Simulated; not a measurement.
## Single-point calculation of Sr$_{2}$V$_{3}$O$_{8}$ (part 3 of 3)

Sr$_{2}$V$_{3}$O$_{8}$ (slab, 13 atoms in the cell); DFT PBEsol, scalar-relativistic, plane waves, PAW, spin-polarised; cutoff 420 eV, 1×1×1 k-mesh, Gaussian smearing of 0.1 eV, collinear spins. The structure derives from an entry of the Crystallography Open Database. It belongs to a series of runs on one base structure; here: k mesh: [1, 1, 1].

Geometry of the input (Å; fractional positions):
```
3.8103  0.0000  0.0000
0.0000  3.8103  0.0000
0.0000  0.0000  22.6206
V  0.0000  0.0000  0.3316
O  0.5000  0.0000  0.3316
O  0.0000  0.5000  0.3316
Sr 0.5000  0.5000  0.4158
O  0.0000  0.0000  0.4158
V  0.0000  0.0000  0.5000
O  0.5000  0.0000  0.5000
O  0.0000  0.5000  0.5000
Sr 0.5000  0.5000  0.5842
O  0.0000  0.0000  0.5842
V  0.0000  0.0000  0.6684
O  0.5000  0.0000  0.6684
O  0.0000  0.5000  0.6684
```

### Output, continued
```
Levels:          The Fermi level and band energies are counted from a zero that moves with the ramp; work functions are not
--- Per-component energies (eV) ---
  E_band       = -1622.204690
  E_kinetic    = 2916.276527
  E_local      = -93623.190205  (includes V_loc(G=0)·N_el)
  E_nonlocal   = 655.752861
  E_hartree    = 45469.270107
  E_xc         = -1312.105448
  E_vxc        = -1562.242017  (∫ρ·V_xc dr)
  E_paw        = -9762.451183  (= ΣΔE_a)
  E_vpaw       = -947.367372  (= ΣTr[D̂ρ^β])
  E_aug_tail   = 0.021239  (compensation charges beyond the density's cutoff)
  E_efield     = 0.000000  (sawtooth field / dipole correction)
  E_vefield    = 0.000000  (∫n·V_field dr)
  E_ewald      = 35542.789820
  E_core_change = 1.000035  (= ΣΔE_core)
  E_smearing   = -0.120142  (= −TS)
  E_closure    = 0.000000  (closes the sum)
  Σ components = -20112.756389   (vs F -20112.756389, Δ=0.00e0)
--- Forces (eV/Å), atoms counted from 1 ---
  atom   1  V     -0.00000000     0.00000000     5.40303586
  atom   2  O      0.00000000     0.00000000     0.01988125
  atom   3  O     -0.00000000     0.00000000     0.01988125
  atom   4  Sr     0.00000000     0.00000000    -0.03954723
  atom   5  O      0.00000000     0.00000000    -1.72002134
  atom   6  V      0.00000000     0.00000000     0.00001495
  atom   7  O      0.00000000     0.00000000    -0.00001056
  atom   8  O      0.00000000     0.00000000    -0.00001056
  atom   9  Sr     0.00000000     0.00000000     0.03935131
  atom  10  O      0.00000000     0.00000000     1.72001210
  atom  11  V     -0.00000000     0.00000000    -5.40300584
  atom  12  O      0.00000000     0.00000000    -0.01984283
  atom  13  O     -0.00000000     0.00000000    -0.01984283
  max |Σ_I F_I| component: 1.04e-4 eV/Å
--- Stress (GPa, compression-positive) ---
       25.364103       0.000000       0.000000
        0.000000      25.364103       0.000000
        0.000000       0.000000     -16.979613
  P = ⅓ Tr σ = 11.2495 GPa (112.495 kbar)
--- Band table (eV) ---
  k-point 0 ↑: bands = ["-64.0328", "-64.0208", "-64.0207", "-38.1048", "-38.0823", "-38.0749", "-37.9060", "-37.9060", "-37.8897", "-37.8897", "-37.8897", "-37.8897", "-31.1477", "-31.1295", "-17.0685", "-16.7610", "-16.4393", "-16.1357", "-15.6085", "-15.3112", "-15.3107", "-14.6137", "-13.2381", "-13.2381", "-13.2049", "-13.2049", "-12.9717", "-12.5498", "-4.5496", "-3.4661", "-2.6467", "-2.6467", "-2.4542", "-2.4542", "-1.8711", "-1.8711", "-1.7230", "-1.7230", "-1.2306", "-1.0388", "-0.8821", "-0.8821", "-0.4036", "-0.1365", "0.0050", "0.3908", "0.3908", "0.3913", "0.3913", "0.3943", "0.6060", "0.7042", "0.7042", "0.7253", "0.7347", "1.1682", "1.1682", "1.5269", "1.5269", "2.2953", "2.2953", "2.4997", "3.3526", "3.5699", "3.5705", "3.6064", "5.0141"]
  k-point 0 ↓: bands = ["-62.3418", "-62.0775", "-62.0775", "-36.7483", "-36.4077", "-36.4068", "-36.0812", "-36.0812", "-35.8434", "-35.8434", "-35.8434", "-35.8434", "-31.1434", "-31.1250", "-17.3710", "-16.9888", "-16.1970", "-15.5697", "-15.3768", "-14.9132", "-14.5383", "-14.5370", "-13.2277", "-13.2277", "-13.1944", "-13.1944", "-12.8990", "-12.5385", "-4.4422", "-3.4492", "-2.6081", "-2.6081", "-2.5274", "-2.5274", "-1.4593", "-1.4593", "-1.0005", "-0.8757", "-0.8757", "-0.6610", "-0.5954", "-0.5954", "-0.4074", "-0.0666", "0.3389", "0.5865", "0.8597", "0.8597", "1.3805", "1.3805", "1.4082", "1.4082", "2.5083", "2.5083", "3.0126", "3.1602", "3.1602", "3.3354", "3.3497", "3.5572", "3.7235", "3.7235", "4.2213", "4.4964", "4.7260", "4.7265", "5.7489"]
--- Löwdin populations: 13 sites ---
  site symbol       q [e]    m [muB]
     0      V     11.5152     2.1260
     1      O      6.8599     0.4904
     2      O      6.8599     0.4904
     3     Sr      8.4158     0.0020
     4      O      6.5341    -0.3037
     5      V     11.5909     1.9111
     6      O      7.0173    -0.2270
     7      O      7.0173    -0.2270
     8     Sr      8.4158     0.0020
     9      O      6.5341    -0.3037
    10      V     11.5153     2.1260
    11      O      6.8599     0.4905
    12      O      6.8599     0.4905
  spilling = 0.009389 (of n_electrons = 107.000000)
```

### File populations.tsv
```
# site	symbol	l	j	q_up	q_dn
# orbitals = lowdin
# n_electrons = 107.000000
# spilling = 0.009389
0	V	0_3S	-	0.994955	0.995057
0	V	0_4S	-	0.248822	0.245788
0	V	1_3P	-	2.995974	2.991169
0	V	2_3D	-	2.580867	0.462614
1	O	0_2S	-	0.798561	0.798320
1	O	1_2P	-	2.876606	2.386414
2	O	0_2S	-	0.798561	0.798320
2	O	1_2P	-	2.876606	2.386414
3	Sr	0_4S	-	0.969030	0.968754
3	Sr	0_5S	-	0.254322	0.253580
3	Sr	1_4P	-	2.985562	2.984578
4	O	0_2S	-	0.862985	0.869007
4	O	1_2P	-	2.252216	2.549916
5	V	0_3S	-	0.988478	0.988878
5	V	0_4S	-	0.254778	0.242963
5	V	1_3P	-	2.990913	2.995502
5	V	2_3D	-	2.516843	0.612557
6	O	0_2S	-	0.777936	0.790091
6	O	1_2P	-	2.617197	2.832082
7	O	0_2S	-	0.777936	0.790091
7	O	1_2P	-	2.617197	2.832082
8	Sr	0_4S	-	0.969030	0.968754
8	Sr	0_5S	-	0.254322	0.253580
8	Sr	1_4P	-	2.985562	2.984578
9	O	0_2S	-	0.862985	0.869008
9	O	1_2P	-	2.252218	2.549917
10	V	0_3S	-	0.994955	0.995057
10	V	0_4S	-	0.248821	0.245788
10	V	1_3P	-	2.995974	2.991168
10	V	2_3D	-	2.580875	0.462615
11	O	0_2S	-	0.798561	0.798320
11	O	1_2P	-	2.876605	2.386365
12	O	0_2S	-	0.798561	0.798320
12	O	1_2P	-	2.876605	2.386365
```

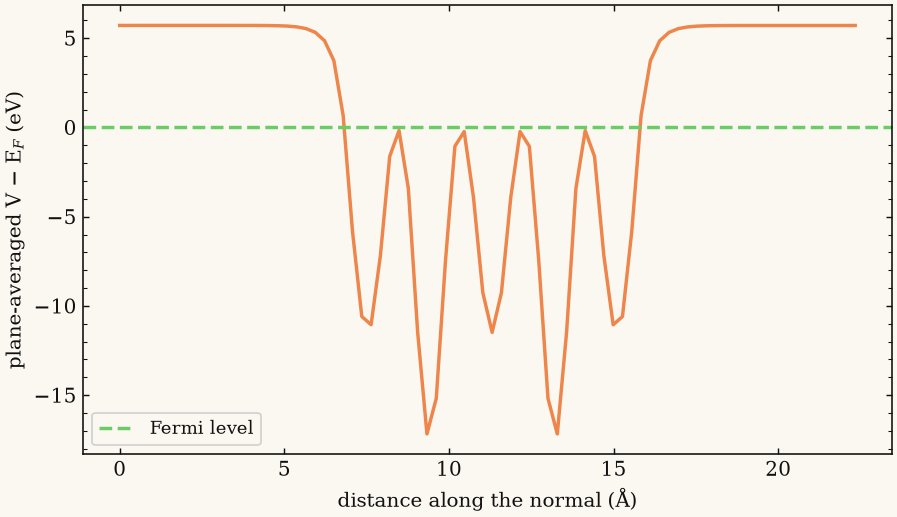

**Figure 1.** Plane average of the electrostatic potential energy of an electron across the cell, from the Fermi level. The vacuum level lies 5.71 eV above the Fermi level.

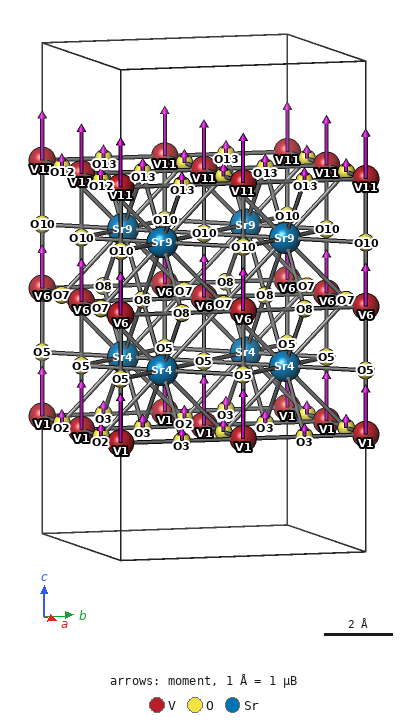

**Figure 2.** Magnetic moments of the sites as pink arrows (ball-and-stick view of the 2 × 2 repeat of the cell, with the vacuum cut short, seen slightly off an axis; atoms are numbered from 1 in the order of the input); small moments hardly show. The run is collinear, so the axis drawn is arbitrary. Site moments: V1, V11 (1.50 μB); V6 (1.31 μB); O2, O3, O12, O13 (0.42 μB); O5, O10 (−0.25 μB); O7, O8 (−0.20 μB). They are counted near the atoms and needn't add up to the moment of the cell.

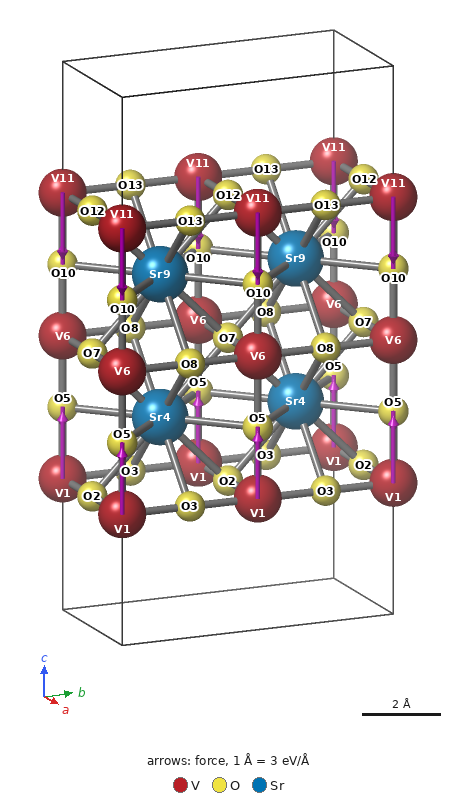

**Figure 3.** Forces on the atoms as pink arrows (ball-and-stick view of the 1 × 2 repeat of the cell, with the vacuum cut short, seen slightly off an axis; atoms are numbered from 1 in the order of the input); the smallest are left out. The largest act on V1, V11 (5.40 eV/Å); O5, O10 (1.72 eV/Å). 

### Key numbers

```tsv
quantity	value
outcome	converged
electrons treated	107
free energy	−20112.7564 eV
vacuum level above the Fermi level, top face	5.71 eV
vacuum level above the Fermi level, bottom face	5.71 eV
Fermi energy	1.392 eV
gap on the k-point mesh	0.03 eV
net moment of the cell	7.11 μB
integrated absolute moment	9.05 μB
vacuum level above the Fermi level (upper face)	5.71 eV
largest force (length of the vector)	5.403 eV/Å
wall time	15 s
peak memory	0.61 GiB
```

### Remarks

The program warns: no lower state was ruled out. The k-point mesh may be coarse for a cell of this size, so the results may not be converged.
